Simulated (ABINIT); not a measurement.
Run report: Ge, geometry relaxation (part 1 of 4)

System: Ge (P6₃/mmc, 4 atoms in the cell).
Method: Kohn-Sham DFT of a periodic cell, PBEsol, PseudoDojo NC SR PBEsol v0.4.1 standard, no spin polarisation (ABINIT 10.8.3).

The structure derives from a Materials Project entry.

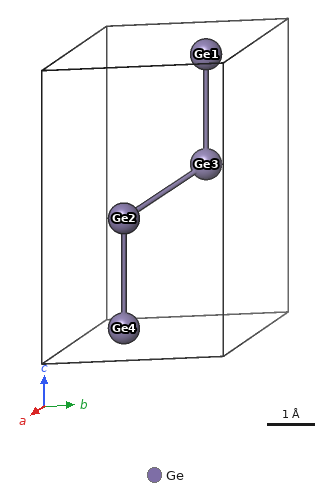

Fig. 1: The input geometry (ball-and-stick view of the cell of the calculation, seen slightly off an axis; atoms are numbered from 1 in the order of the input). An atom can appear more than once, as a periodic image. Near neighbours in the periodic cell (some may lie outside the picture): Ge has 4 Ge at 2.45 to 2.47 Å.

The input:
```
pp_dirpath "./"
pseudos "Ge.upf"

acell 3.9975858431 3.9975858432 6.59937795 Angstrom
rprim
     1.0000000000     0.0000000000     0.0000000000
    -0.5000000000     0.8660254038     0.0000000000
     0.0000000000     0.0000000000     1.0000000000
ntypat 1
znucl 32
natom 4
typat 1 1 1 1
chkprim 0
chksymtnons 0
tolsym 1.0e-6
xred
            1/3            2/3   0.9370987500
            2/3            1/3   0.4370987500
            1/3            2/3   0.5629012500
            2/3            1/3   0.0629012500

ecut 39.0
ecutsm 0.5

kptopt 1
ngkpt 6 6 3
nshiftk 1
shiftk 0.0 0.0 0.0

ixc -116133

nband 34
occopt 3
tsmear 0.05 eV

nstep 80
tolvrs 1.0e-12

iomode 3
prteig 0
prtebands 0
prtwf 0
prtden 0

ionmov 2
optcell 2
ntime 50
tolmxf 2.0e-5
dilatmx 1.08
```

Launched with:
```bash
mpirun --bind-to none -np 4 abinit run.abi > log 2>&1
```

What the program printed:
```
.Version 10.8.3 of ABINIT
 Symmetries : space group P6_3/m m c (#194); Bravais hP (primitive hexag.)
================================================================================
 Values of the parameters that define the memory need of the present run
     intxc =       0    ionmov =       2      iscf =       7    lmnmax =       6
     lnmax =       6     mgfft =      80  mpssoang =       3    mqgrid =    3787
     natom =       4  nloc_mem =       1    nspden =       1   nspinor =       1
    nsppol =       1      nsym =      24    n1xccc =    2501    ntypat =       1
    occopt =       3   xclevel =       2
       mpw =        9049          nfft =      184320          nkpt =          14
================================================================================
================================================================================

--------------------------------------------------------------------------------
------------- Echo of variables that govern the present computation ------------
--------------------------------------------------------------------------------
 -outvars: echo values of preprocessed input variables --------
            acell      7.5543424083E+00  7.5543424085E+00  1.2471016927E+01 Bohr
              amu      7.26100000E+01
          chkprim           0
      chksymtnons           0
          dilatmx      1.08000000E+00
             ecut      3.90000000E+01 Hartree
           ecutsm      5.00000000E-01 Hartree
           ionmov           2
              ixc     -116133
         kptrlatt        6    0    0      0    6    0      0    0    3
          kptrlen      3.74130508E+01
            natom           4
            nband          34
            ngfft          48      48      80
             nkpt          14
            nstep          80
             nsym          24
            ntime          50
           ntypat           1
           occopt           3
          optcell           2
           prtden           0
        prtebands           0
           prteig           0
            prtwf           0
            rprim      1.0000000000E+00  0.0000000000E+00  0.0000000000E+00
                      -5.0000000000E-01  8.6602540380E-01  0.0000000000E+00
                       0.0000000000E+00  0.0000000000E+00  1.0000000000E+00
          spgroup         194
           tolmxf      2.00000000E-05
           tolsym      1.00000000E-06
           tolvrs      1.00000000E-12
           tsmear      1.83746611E-03 Hartree
            typat      1  1  1  1
           xangst     -3.3333133618E-11  2.3080072627E+00  6.1842688277E+00
                       1.9987929215E+00  1.1540036314E+00  2.8845798527E+00
                      -3.3333133618E-11  2.3080072627E+00  3.7147980973E+00
                       1.9987929215E+00  1.1540036314E+00  4.1510912228E-01
            xcart     -6.2990493457E-11  4.3615016231E+00  1.1686574373E+01
                       3.7771712041E+00  2.1807508116E+00  5.4510659100E+00
                      -6.2990493457E-11  4.3615016231E+00  7.0199510169E+00
                       3.7771712041E+00  2.1807508116E+00  7.8444255347E-01
             xred      3.3333333333E-01  6.6666666667E-01  9.3709875000E-01
                       6.6666666667E-01  3.3333333333E-01  4.3709875000E-01
                       3.3333333333E-01  6.6666666667E-01  5.6290125000E-01
                       6.6666666667E-01  3.3333333333E-01  6.2901250000E-02
            znucl       32.00000

================================================================================

 chkinp: Checking input parameters for consistency.

================================================================================
== DATASET  1 ==================================================================

--- !DatasetInfo
iteration_state: {dtset: 1, }
dimensions: {natom: 4, nkpt: 14, mband: 34, nsppol: 1, nspinor: 1, nspden: 1, mpw: 9049, }
cutoff_energies: {ecut:  39.0, pawecutdg:  -1.0, }
electrons: {nelect:   5.60000000E+01, charge:   0.00000000E+00, occopt:   3.00000000E+00, tsmear:   1.83746611E-03, }
meta: {optdriver: 0, ionmov: 2, optcell: 2, iscf: 7, paral_kgb: 0, }
...

 Real(R)+Recip(G) space primitive vectors, cartesian coordinates (Bohr,Bohr^-1):
 R(1)=  7.5543424  0.0000000  0.0000000  G(1)=  0.1323742  0.0764263  0.0000000
 R(2)= -3.7771712  6.5422524  0.0000000  G(2)=  0.0000000  0.1528526  0.0000000
 R(3)=  0.0000000  0.0000000 12.4710169  G(3)=  0.0000000  0.0000000  0.0801859
 Unit cell volume ucvol=  6.1634777E+02 bohr^3
 Angles (23,13,12)=  9.00000000E+01  9.00000000E+01  1.20000000E+02 degrees

 getcut: wavevector=  0.0000  0.0000  0.0000  ngfft=  48  48  80
         ecut(hartree)=     45.490   => boxcut(ratio)=   2.09278

--- Pseudopotential description ------------------------------------------------
- pspini: atom type   1  psp file is ./Ge.upf
  32.00000  14.00000  180301                  znucl, zion, pspdat
12 -116133 2 -1 1560                          pspcod,pspxc,lmax,lloc,mmax
     nproj     2     2     2

   6.91432303E+03                                ecore*ucvol(ha*bohr**3)
--------------------------------------------------------------------------------

================================================================================

=== [ionmov= 2] Broyden-Fletcher-Goldfarb-Shanno method (forces)
================================================================================

--- Iteration: ( 1/50) Internal Cycle: (1/1)
--------------------------------------------------------------------------------

---SELF-CONSISTENT-FIELD CONVERGENCE--------------------------------------------

--- !BeginCycle
iteration_state: {dtset: 1, itime: 1, icycle: 1, }
solver: {iscf: 7, nstep: 80, nline: 4, wfoptalg: 0, }
tolerances: {tolvrs: 1.00E-12, }
...

     iter   Etot(hartree)      deltaE(h)  residm     vres2
 ETOT  1  -351.87423364649    -3.519E+02 7.982E-01 8.133E+02
 ETOT  2  -356.61145616860    -4.737E+00 3.383E-02 1.138E+03
 ETOT  3  -356.76945010352    -1.580E-01 1.706E-02 2.560E+02
 ETOT  4  -356.77914167444    -9.692E-03 5.484E-03 1.857E+02
 ETOT  5  -356.80115876289    -2.202E-02 3.394E-03 1.112E+01
 ETOT  6  -356.80246811421    -1.309E-03 6.409E-04 5.095E-01
 ETOT  7  -356.80252849677    -6.038E-05 1.624E-04 2.635E-03
 ETOT  8  -356.80252888506    -3.883E-07 8.829E-05 1.582E-04
 ETOT  9  -356.80252890433    -1.927E-08 2.812E-05 1.293E-06
 ETOT 10  -356.80252890442    -8.583E-11 3.719E-05 3.816E-08
 ETOT 11  -356.80252890440     1.410E-11 2.486E-05 9.211E-10
 ETOT 12  -356.80252890441    -9.550E-12 2.521E-05 2.138E-11
 ETOT 13  -356.80252890442    -9.663E-12 2.460E-05 5.785E-13

 At SCF step   13       vres2   =  5.79E-13 < tolvrs=  1.00E-12 =>converged.

 Cartesian components of stress tensor (hartree/bohr^3)
  sigma(1 1)= -1.04766822E-05  sigma(3 2)=  0.00000000E+00
  sigma(2 2)= -1.04766837E-05  sigma(3 1)=  0.00000000E+00
  sigma(3 3)=  7.62838558E-06  sigma(2 1)=  2.62718426E-13

--- !ResultsGS
iteration_state: {dtset: 1, itime: 1, icycle: 1, }
comment   : Summary of ground state results
lattice_vectors:
- [  7.5543424,   0.0000000,   0.0000000, ]
- [ -3.7771712,   6.5422524,   0.0000000, ]
- [  0.0000000,   0.0000000,  12.4710169, ]
lattice_lengths: [   7.55434,    7.55434,   12.47102, ]
lattice_angles: [ 90.000,  90.000, 120.000, ] # degrees, (23, 13, 12)
lattice_volume:   6.1634777E+02
convergence: {deltae: -9.663E-12, res2:  5.785E-13, residm:  2.460E-05, diffor: null, }
etotal    :  -3.56802529E+02
entropy   :   0.00000000E+00
fermie    :   1.43730197E-01
cartesian_stress_tensor: # hartree/bohr^3
- [ -1.04766822E-05,   2.62718426E-13,   0.00000000E+00, ]
- [  2.62718426E-13,  -1.04766837E-05,   0.00000000E+00, ]
- [  0.00000000E+00,   0.00000000E+00,   7.62838558E-06, ]
pressure_GPa:   1.3068E-01
xred      :
- [  3.3333E-01,   6.6667E-01,   9.3710E-01, Ge]
- [  6.6667E-01,   3.3333E-01,   4.3710E-01, Ge]
- [  3.3333E-01,   6.6667E-01,   5.6290E-01, Ge]
- [  6.6667E-01,   3.3333E-01,   6.2901E-02, Ge]
cartesian_forces: # hartree/bohr
- [ -5.70298793E-28,   1.64631081E-27,  -4.00421143E-04, ]
- [  1.14059759E-27,  -6.58524323E-28,  -4.00421143E-04, ]
- [ -1.71089638E-27,  -3.62188378E-27,   4.00421143E-04, ]
- [  1.14059759E-27,   2.63409729E-27,   4.00421143E-04, ]
force_length_stats: {min:   4.00421143E-04, max:   4.00421143E-04, mean:   4.00421143E-04, }
...

 Integrated electronic density in atomic spheres:
 ------------------------------------------------
 Atom  Sphere_radius  Integrated_density
    1        2.00000         11.56192155
    2        2.00000         11.56192155
    3        2.00000         11.56192155
    4        2.00000         11.56192155

---OUTPUT-----------------------------------------------------------------------

 Cartesian coordinates (xcart) [bohr]
 -6.29904934572306E-11  4.36150162314997E+00  1.16865743733844E+01
  3.77717120410108E+00  2.18075081157498E+00  5.45106590995705E+00
 -6.29904934572306E-11  4.36150162314997E+00  7.01995101689769E+00
  3.77717120410108E+00  2.18075081157498E+00  7.84442553470322E-01
 Reduced coordinates (xred)
  3.33333333333333E-01  6.66666666666667E-01  9.37098750000000E-01
  6.66666666666667E-01  3.33333333333333E-01  4.37098750000000E-01
  3.33333333333333E-01  6.66666666666667E-01  5.62901250000000E-01
  6.66666666666667E-01  3.33333333333333E-01  6.29012500000000E-02
 Cartesian forces (fcart) [Ha/bohr]; max,rms= 4.00421E-04 2.31183E-04 (free atoms)
 -5.70298792960908E-28  1.64631080809349E-27 -4.00421142539956E-04
  1.14059758592182E-27 -6.58524323224219E-28 -4.00421142539956E-04
 -1.71089637888272E-27 -3.62188377784852E-27  4.00421142539956E-04
  1.14059758592182E-27  2.63409729297924E-27  4.00421142539956E-04
 Gradient of E wrt nuclear positions in reduced coordinates (gred)
  4.30823235704702E-27 -1.29246970711411E-26  4.99365884648631E-03
 -8.61646471409404E-27  8.61646471409404E-27  4.99365884648631E-03
  1.29246970711411E-26  1.72329294281881E-26 -4.99365884648631E-03
 -8.61646471409404E-27 -1.29246970711411E-26 -4.99365884648631E-03
 Scale of Primitive Cell (acell) [bohr]
  7.55434240826516E+00  7.55434240845413E+00  1.24710169268547E+01
 Real space primitive translations (rprimd) [bohr]
  7.55434240826516E+00  0.00000000000000E+00  0.00000000000000E+00
 -3.77717120422707E+00  6.54225243472495E+00  0.00000000000000E+00
  0.00000000000000E+00  0.00000000000000E+00  1.24710169268547E+01
 Unitary Cell Volume (ucvol) [Bohr^3]=  6.16347774195890E+02
 Angles (23,13,12)= [degrees]
  9.00000000000000E+01  9.00000000000000E+01  1.19999999999554E+02
 Lengths [Bohr]
  7.55434240826516E+00  7.55434240855594E+00  1.24710169268547E+01
 Stress tensor in cartesian coordinates (strten) [Ha/bohr^3]
 -1.04766821831248E-05  2.62718425683446E-13  0.00000000000000E+00
  2.62718425683446E-13 -1.04766837469364E-05  0.00000000000000E+00
  0.00000000000000E+00  0.00000000000000E+00  7.62838558047638E-06
 Total energy (etotal) [Ha]= -3.56802528904421E+02

--- Iteration: ( 2/50) Internal Cycle: (1/1)
--------------------------------------------------------------------------------

---SELF-CONSISTENT-FIELD CONVERGENCE--------------------------------------------

--- !BeginCycle
iteration_state: {dtset: 1, itime: 2, icycle: 1, }
solver: {iscf: 7, nstep: 80, nline: 4, wfoptalg: 0, }
tolerances: {tolvrs: 1.00E-12, }
...

     iter   Etot(hartree)      deltaE(h)  residm     vres2
 ETOT  1  -356.80252058512    -3.568E+02 2.217E-05 1.539E-01
 ETOT  2  -356.80253282744    -1.224E-05 2.512E-05 7.277E-03
 ETOT  3  -356.80253374650    -9.191E-07 1.112E-05 1.951E-03
 ETOT  4  -356.80253395666    -2.102E-07 2.537E-05 1.218E-04
 ETOT  5  -356.80253396560    -8.934E-09 6.933E-06 4.929E-06
 ETOT  6  -356.80253396596    -3.578E-10 2.385E-05 2.662E-07
 ETOT  7  -356.80253396598    -1.961E-11 4.288E-06 1.142E-08
 ETOT  8  -356.80253396598    -6.480E-12 2.185E-05 2.562E-10
 ETOT  9  -356.80253396598     6.594E-12 3.862E-06 7.145E-12
 ETOT 10  -356.80253396597     7.503E-12 1.964E-05 1.944E-13

 At SCF step   10       vres2   =  1.94E-13 < tolvrs=  1.00E-12 =>converged.

 Cartesian components of stress tensor (hartree/bohr^3)
  sigma(1 1)= -8.25801100E-06  sigma(3 2)=  0.00000000E+00
  sigma(2 2)= -8.25801257E-06  sigma(3 1)=  0.00000000E+00
  sigma(3 3)=  5.86517277E-06  sigma(2 1)=  2.62537093E-13

--- !ResultsGS
iteration_state: {dtset: 1, itime: 2, icycle: 1, }
comment   : Summary of ground state results
lattice_vectors:
- [  7.5567167,   0.0000000,   0.0000000, ]
- [ -3.7783584,   6.5443087,   0.0000000, ]
- [  0.0000000,   0.0000000,  12.4681629, ]
lattice_lengths: [   7.55672,    7.55672,   12.46816, ]
lattice_angles: [ 90.000,  90.000, 120.000, ] # degrees, (23, 13, 12)
lattice_volume:   6.1659413E+02
convergence: {deltae:  7.503E-12, res2:  1.944E-13, residm:  1.964E-05, diffor: null, }
etotal    :  -3.56802534E+02
entropy   :   0.00000000E+00
fermie    :   1.43563746E-01
cartesian_stress_tensor: # hartree/bohr^3
- [ -8.25801100E-06,   2.62537093E-13,   0.00000000E+00, ]
- [  2.62537093E-13,  -8.25801257E-06,   0.00000000E+00, ]
- [  0.00000000E+00,   0.00000000E+00,   5.86517277E-06, ]
pressure_GPa:   1.0445E-01
xred      :
- [  3.3333E-01,   6.6667E-01,   9.3707E-01, Ge]
- [  6.6667E-01,   3.3333E-01,   4.3707E-01, Ge]
- [  3.3333E-01,   6.6667E-01,   5.6293E-01, Ge]
- [  6.6667E-01,   3.3333E-01,   6.2933E-02, Ge]
cartesian_forces: # hartree/bohr
- [ -9.97709307E-28,  -1.56350386E-27,  -2.05333364E-04, ]
- [ -2.13794852E-27,  -9.05186444E-28,  -2.05333364E-04, ]
- [  1.42529901E-28,   4.11448384E-28,   2.05333364E-04, ]
- [  2.99312792E-27,   2.05724192E-27,   2.05333364E-04, ]
force_length_stats: {min:   2.05333364E-04, max:   2.05333364E-04, mean:   2.05333364E-04, }
...

 Integrated electronic density in atomic spheres:
 ------------------------------------------------
 Atom  Sphere_radius  Integrated_density
    1        2.00000         11.56508186
    2        2.00000         11.56508186
    3        2.00000         11.56508186
    4        2.00000         11.56508186

---OUTPUT-----------------------------------------------------------------------
```

Time and hardware: the PBEsol cell relaxation behind this (4 atoms in its input) took 5.6 min (wall time) on 4 MPI ranks of Arm Neoverse V2. The host was shared with other jobs.
